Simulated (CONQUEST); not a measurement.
## Single-point calculation of Al2O3

Al2O3 (P-6m2, 10 atoms in the cell), computed with Kohn-Sham DFT of a periodic cell, PBEsol, PseudoDojo NC PBEsol, no spin polarisation (CONQUEST 1.3).

The structure derives from a Materials Project entry.

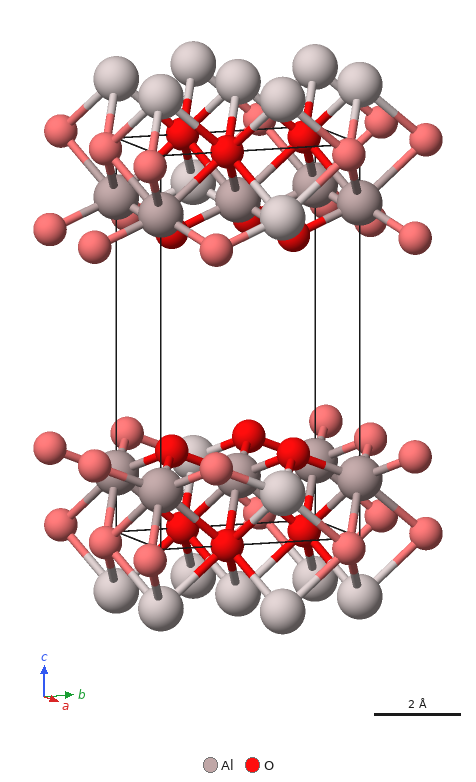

The structure as given in the input (ball-and-stick view of the cell of the calculation, seen slightly off an axis; neighbours outside the cell are drawn fainter). Near neighbours in the crystal (not all of them lie inside the picture): Al has 6 O at 1.80 to 2.18 Å; O has 3 Al at 1.80 Å; O has 6 Al at 2.18 Å.

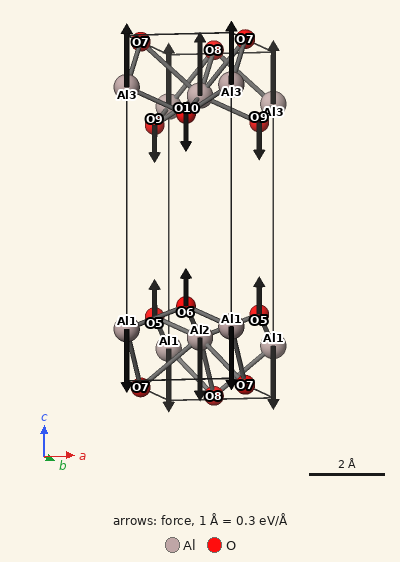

Forces on the atoms as black arrows (ball-and-stick view of the cell of the calculation, seen at an oblique angle; atoms are numbered from 1 in the order of the input); the smallest are left out. The largest act on all 4 Al atoms (0.52 eV/Å); O5, O6, O9, O10 (0.31 eV/Å). The geometry is not a stationary point of this energy.

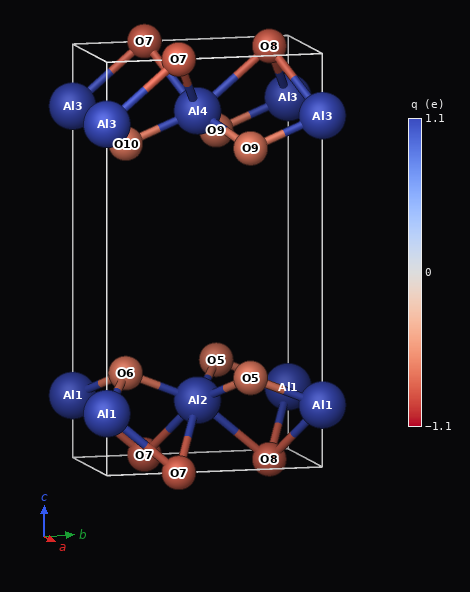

Mulliken charges, as the colour of each atom (ball-and-stick view of the cell of the calculation, seen slightly off an axis; atoms are numbered from 1 in the order of the input). By element: Al +1.09 and O −0.80 to −0.69 e.

The input and output of the run follow.

## Input
```
IO.Title Al2O3
IO.Coordinates coords.dat
IO.FractionalAtomicCoords T
IO.Iprint 2
IO.Iprint_init 1
General.NumberOfSpecies 2
General.PseudopotentialType hamann
AtomMove.TypeOfRun static
AtomMove.FullStress T
Grid.GridCutoff 150
DM.SolutionMethod diagon
Diag.MPMesh T
Diag.GammaCentred T
Diag.MPMeshX 9
Diag.MPMeshY 6
Diag.MPMeshZ 3
Diag.kT 0.00183747
minE.SCTolerance 1e-6
SC.MaxIters 100
IO.AtomChargeOutput T
IO.DumpChargeDensity T
IO.DumpESPot T
%block ChemicalSpeciesLabel
1 26.980 Al
2 16.000 O
%endblock
```

Command:
```bash
OMP_NUM_THREADS=1 Conquest
```

## Log
```
Simulation cell dimensions:     5.4506 a0 x     9.4407 a0 x    17.6439 a0

      Atomic coordinates (a0)
         Atom         X         Y         Z  Species
            1    0.0000    0.0000    2.6465        1
            2    2.7253    4.7203    2.6465        1
            3    0.0000    0.0000   14.9975        1
            4    2.7253    4.7203   14.9975        1
            5    0.0000    6.2938    3.9225        2
            6    2.7253    1.5734    3.9225        2
            7    0.0000    3.1469    0.0000        2
            8    2.7253    7.8672    0.0000        2
            9    0.0000    6.2938   13.7214        2
           10    2.7253    1.5734   13.7214        2

         Monkhorst-Pack mesh:   9 x   6 x   3 gamma-centred
        This calculation includes non-local pseudopotentials,
         with a maximum core radius of      8.23709393

    Job title: Al2O3
    Job to be run: static calculation

    Ground state search:
      Support functions represented with PAO basis
      1:1 PAO to SF mapping
      Non-spin-polarised electrons
      Solving for the K matrix using diagonalisation
      Using Fermi-Dirac smearing

    Integration grid size:     32 x   60 x  100

    Integration grid spacing:  0.170 a0 x 0.157 a0 x 0.176 a0

    Number of species:  2
    --------------------------------------------------------
    |   #  mass (au)  Charge (e)  SF Rad (a0)  NSF  Label  |
    --------------------------------------------------------
    |   1     26.980       3.000        8.469   13  Al     |
    |   2     16.000       6.000        5.117   13  O      |
    --------------------------------------------------------
          SCF tolerance:                 0.00000100
          SCF iterations:               100

    LibXC version:  6. 2. 2
    Using the GGA functional Perdew, Burke & Ernzerhof SOL
    Using the GGA functional Perdew, Burke & Ernzerhof SOL

           radial cut-off to be used is taken to be max PAO cut-off radius for this species:    8.237094

           greatest ang. mom. for making density from PAOs:  2

           radial cut-off to be used is taken to be max PAO cut-off radius for this species:    4.856058

           greatest ang. mom. for making density from PAOs:  2
    Minimum blocs/proc is     3000. Maximum blocs/proc is     3000
    set_atom_dens: In set_atomic_density, electrons :      48.000000000000
 matrix_size & matrix_size_padH =          130         130

    Screened ion int: energy:     -81.289655039176 Ha

    new_SC_potl: Starting.  Tolerance:  0.10000E-05

    PulayMixSC: Starting Pulay mixing, A_up =  0.500 A_dn =  0.500
    PulayMixSC: Spin non-polarised calculation.
          Harris-Foulkes Energy            :      -108.913062716320582 Ha
          (TS=0 as O(N) or entropic contribution is negligible)
          DFT Total Energy                 :      -108.307798774709994 Ha
          Total number of electrons        :        48.000000000002316
    PulayMixSC: Pulay iteration     1 residual:              0.82897E-02
          Harris-Foulkes Energy            :      -108.701119345394872 Ha
          (TS=0 as O(N) or entropic contribution is negligible)
          DFT Total Energy                 :      -108.617690767173542 Ha
          Total number of electrons        :        48.000019133595387
    PulayMixSC: Pulay iteration     2 residual:              0.41372E-02
          Harris-Foulkes Energy            :      -108.673095115957295 Ha
          (TS=0 as O(N) or entropic contribution is negligible)
          DFT Total Energy                 :      -108.669669866470954 Ha
          Total number of electrons        :        48.000024962316438
    PulayMixSC: Pulay iteration     3 residual:              0.12638E-02
          Harris-Foulkes Energy            :      -108.673326175498133 Ha
          (TS=0 as O(N) or entropic contribution is negligible)
          DFT Total Energy                 :      -108.666424059202029 Ha
          Total number of electrons        :        48.000032727541125
    PulayMixSC: Pulay iteration     4 residual:              0.90411E-03
          Harris-Foulkes Energy            :      -108.671442954659213 Ha
          (TS=0 as O(N) or entropic contribution is negligible)
          DFT Total Energy                 :      -108.671258253200946 Ha
          Total number of electrons        :        48.000036897089927
    PulayMixSC: Pulay iteration     5 residual:              0.11225E-03
          Harris-Foulkes Energy            :      -108.671389304173900 Ha
          (TS=0 as O(N) or entropic contribution is negligible)
          DFT Total Energy                 :      -108.671385991855331 Ha
          Total number of electrons        :        48.000036804995297
    PulayMixSC: Pulay iteration     6 residual:              0.18608E-04
          Harris-Foulkes Energy            :      -108.671388230985926 Ha
          (TS=0 as O(N) or entropic contribution is negligible)
          DFT Total Energy                 :      -108.671388099119810 Ha
          Total number of electrons        :        48.000036838052729
    PulayMixSC: Pulay iteration     7 residual:              0.38858E-05
          Harris-Foulkes Energy            :      -108.671388189058959 Ha
          (TS=0 as O(N) or entropic contribution is negligible)
          DFT Total Energy                 :      -108.671388187663126 Ha
          Total number of electrons        :        48.000036848799049
    PulayMixSC: Pulay iteration     8 residual:              0.85311E-06
    PulayMixSC: Reached SCF tolerance of  0.85311E-06 after      8 iterations
      | Number of electrons      =        48.000037
      |* band energy as 2Tr[K.H] =       -26.964464113463031 Ha
      |  screened ion-ion energy =       -81.289655039176296 Ha
      |  Ha correction           =        -3.723012310451768 Ha
      |  XC correction           =         3.305742521003774 Ha
      |* Harris-Foulkes energy   =      -108.671388189058959 Ha
      |* DFT total energy        =      -108.671388187663126 Ha
      |  estimated accuracy      =        -0.000000001395833 Ha

    force: Forces on atoms (Ha/a0)
    force:  Atom   X              Y              Z
    force:     1  -0.0000000001   0.0000561232  -0.0100918080
    force:     2  -0.0000000001   0.0000561232  -0.0100918080
    force:     3  -0.0000000001   0.0000561232   0.0100918080
    force:     4  -0.0000000001   0.0000561232   0.0100918080
    force:     5  -0.0000000030  -0.0000637394   0.0060250101
    force:     6  -0.0000000030  -0.0000637394   0.0060250101
    force:     7  -0.0000000024  -0.0000496123  -0.0000000000
    force:     8  -0.0000000024  -0.0000496123  -0.0000000000
    force:     9  -0.0000000030  -0.0000637394  -0.0060250101
    force:    10  -0.0000000030  -0.0000637394  -0.0060250101

    force: Maximum force :        0.01009181(Ha/a0) on atom         3 in z direction
    force: Force Residual:        0.00743381 Ha/a0
    force: Total stress:          0.20169666    -0.00000008    -0.00000002 GPa
                            -0.00000035     0.49277571     0.00000000
                             0.00000000     0.00000000     0.94702820
    force: Average pressure:     -0.54716686 GPa

    force: Finished force
    get_E_and_F: Change in energy during last step of electronic optimisation:  0.41927E-07

    BIBLIOGRAPHY: Please consider citing the following references in the conquest.bib file

    CONQUEST:         Bowler2002pt, Miyazaki2004, Nakata2020
    Basis:            Bowler2019
    DM:               Bowler:2006xr
    Pseudopotentials: Hamann2013, Bowler2019
    XC references from LibXC:
```

## File coords.dat
```
    5.4505842061     0.0000000000     0.0000000000
    0.0000000000     9.4406887770     0.0000000000
    0.0000000000     0.0000000000    17.6439088223
10
  0.0000000000   0.0000000000   0.1499923300 1 T T T
  0.5000000000   0.5000000000   0.1499923300 1 T T T
  0.0000000000   0.0000000000   0.8500076700 1 T T T
  0.5000000000   0.5000000000   0.8500076700 1 T T T
  0.0000000000   0.6666666670   0.2223169200 2 T T T
  0.5000000000   0.1666666670   0.2223169200 2 T T T
  0.0000000000   0.3333333330   0.0000000000 2 T T T
  0.5000000000   0.8333333330   0.0000000000 2 T T T
  0.0000000000   0.6666666670   0.7776830800 2 T T T
  0.5000000000   0.1666666670   0.7776830800 2 T T T
```

## Results in brief

| quantity | value |
| --- | --- |
| outcome | converged |
| space group (tolerance 0.01 Å) | P-6m2 (187) |
| electrons treated | 48 |
| free energy | −2957.0991 eV |
| Fermi energy | −6.266 eV |
| gap on the k-point mesh | 4.76 eV |
| pressure | −0.55 GPa |
| largest force (length of the vector) | 0.519 eV/Å |
| hardware | 1 thread of Intel Xeon @ 2.50GHz (Skylake/Cascade Lake), 32 GiB of memory available, shared host |
| wall time | 3.8 min |
| peak memory | 1.5 GiB |
